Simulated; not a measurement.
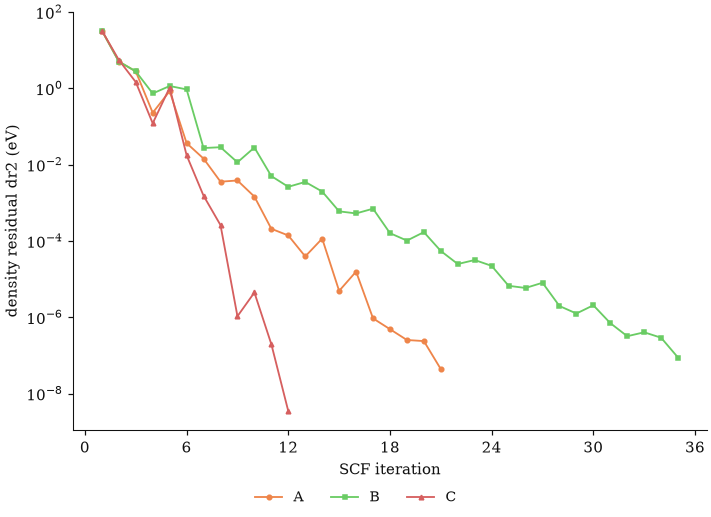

Convergence of one system under several settings.
- system: CuO (P-1, 4 atoms in the cell)
- method: unnamed code, DFT PBEsol, scalar-relativistic, plane waves, PAW; cutoff 420 eV, 14×14×8 k-mesh, Gaussian smearing of 0.1 eV

Question: Which curve belongs to which setting?
1. mixing history: 1 steps
2. mixing history: 2 steps
3. preconditioner: local_kerker

Answer: A is 2 (mixing history: 2 steps): it converged in 21 iterations.
B is 1 (mixing history: 1 steps): it converged in 35 iterations.
C is 3 (preconditioner: local_kerker): it converged in 12 iterations.

Time and hardware: 3 timed runs behind this (PBEsol single point) took 1.9 to 4.3 min of wall time each, on one thread of Intel Xeon at 2.5 GHz (Skylake/Cascade Lake). Shared hosts; development build.
